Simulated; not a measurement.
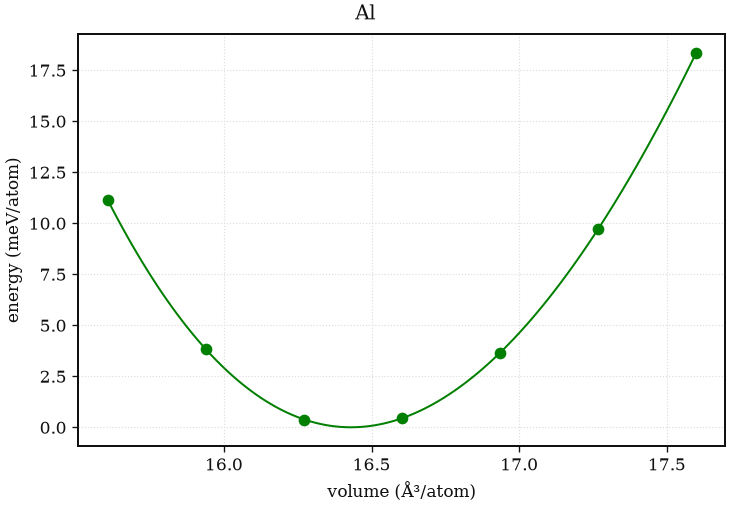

The figure shows the energy against volume for Al, space group Fm-3m (No. 225).

Structure:
```cif
data_structure
_symmetry_space_group_name_H-M 'P 1'
_symmetry_Int_Tables_number 1
_cell_length_a 2.8635
_cell_length_b 2.8635
_cell_length_c 2.8635
_cell_angle_alpha 60.000
_cell_angle_beta 60.000
_cell_angle_gamma 60.000
_cell_volume 16.60
loop_
_atom_site_label
_atom_site_type_symbol
_atom_site_fract_x
_atom_site_fract_y
_atom_site_fract_z
_atom_site_occupancy
Al1 Al 0.00000 0.00000 0.00000 1
```

Method: plane-wave DFT, no spin polarisation; energies at scaled volumes of the given cell, shape and fractions fixed, counted from the fit's minimum, third-order Birch-Murnaghan fit. Level: HSE03.

k mesh 6×6×6; occupations Fermi–Dirac; smearing width 0.05 eV; potentials built-in PAW; wave cutoff 420 eV; density cutoff 1680 eV.

From this curve and the settings, what does the calculation give for the pressure at the same points?

The pressure falls from 4.55 GPa at volume 15.61 Å³/atom to −4.74 GPa at 17.60 Å³/atom, and changes sign near 16.43 Å³/atom.

```
volume (Å³/atom)  pressure (GPa)
           15.61            4.55
           15.94            2.56
           16.27            0.79
           16.60           -0.81
           16.93           -2.26
           17.27           -3.57
           17.60           -4.74
```

Keep in mind: coarse k mesh.

Cost: the HSE03 equation of state behind this took 15 s (wall time) on 2 threads of Arm Neoverse V2. The host was shared, and the program was a development build.
